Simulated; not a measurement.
```cif
data_structure
_symmetry_space_group_name_H-M 'P 1'
_symmetry_Int_Tables_number 1
_cell_length_a 4.7880
_cell_length_b 4.8666
_cell_length_c 3.2409
_cell_angle_alpha 90.000
_cell_angle_beta 90.000
_cell_angle_gamma 90.000
_cell_volume 75.52
loop_
_atom_site_label
_atom_site_type_symbol
_atom_site_fract_x
_atom_site_fract_y
_atom_site_fract_z
_atom_site_occupancy
Sn1 Sn 0.50000 0.50000 0.50000 1
Sn2 Sn 0.00000 0.00000 0.00000 1
O1 O 0.29185 0.32104 0.00000 1
O2 O 0.79186 0.17896 0.50000 1
O3 O 0.20814 0.82104 0.50000 1
O4 O 0.70814 0.67896 0.00000 1
```

Space group Pnnm; the calculation finds a residual pressure of about −6 GPa at this fixed cell. This isn't the usual form at ambient conditions. The cell comes from a database of computed structures, not from a measurement.

Theory: DFT PBEsol, scalar-relativistic, plane waves, PAW.

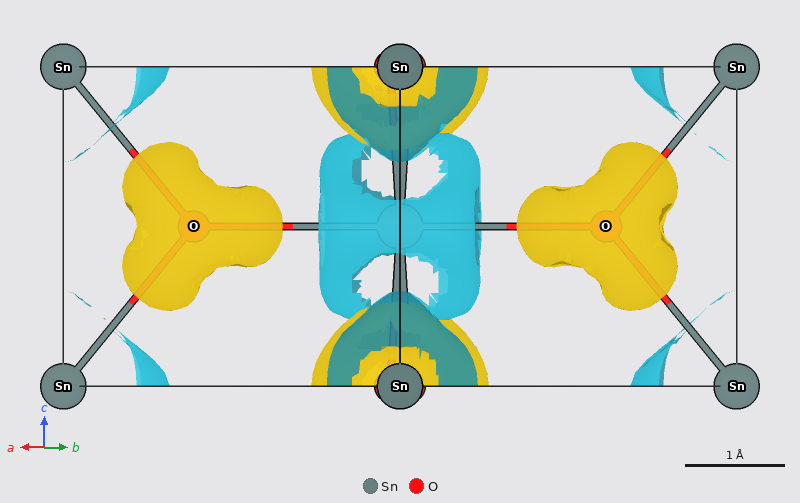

SnO2. Density of the crystal less the sum of free-atom densities: yellow surfaces at +0.1 and cyan ones at −0.1 e/Å³, in the conventional cell seen along [110] (the regions close to the nuclei are left out). Cores are masked to 0.9 Å (Sn) and 0.6 Å (O).

The plotted fields are those of the smooth pseudo-waves, so they aren't physical inside the PAW spheres.

**Read the map: where is density gained and where lost?**

O–Sn (2.09 Å): Δρ is +0.03 e/Å³ at the midpoint (close to a masked core, so read it with care). Sn–Sn (3.24 Å): Δρ is −0.03 e/Å³ at the midpoint. Over the whole cell, outside the masked cores, the largest gain lies at the edge of the masked core of O, and the largest loss lies at the edge of the masked core of Sn. In all about 0.32 e an atom is rearranged against the free atoms. Bader charges: Sn +2.43 and O −1.22 e.

**Does the calculation give a gap?**

It is gapped, with a Kohn–Sham gap of 0.73 eV on the k-point mesh.

Cost: the run behind this (6 atoms in its input) took 26 s on 2 threads of Arm Neoverse V2, with a peak memory of 0.47 GiB. Command: `dft run input.yaml --threads 2 --pin off --max-ram 4096MiB --backend cpu --events-out ev --progress --plain --runs-dir out`. The host was shared, so the time is rough. The program was a development build.
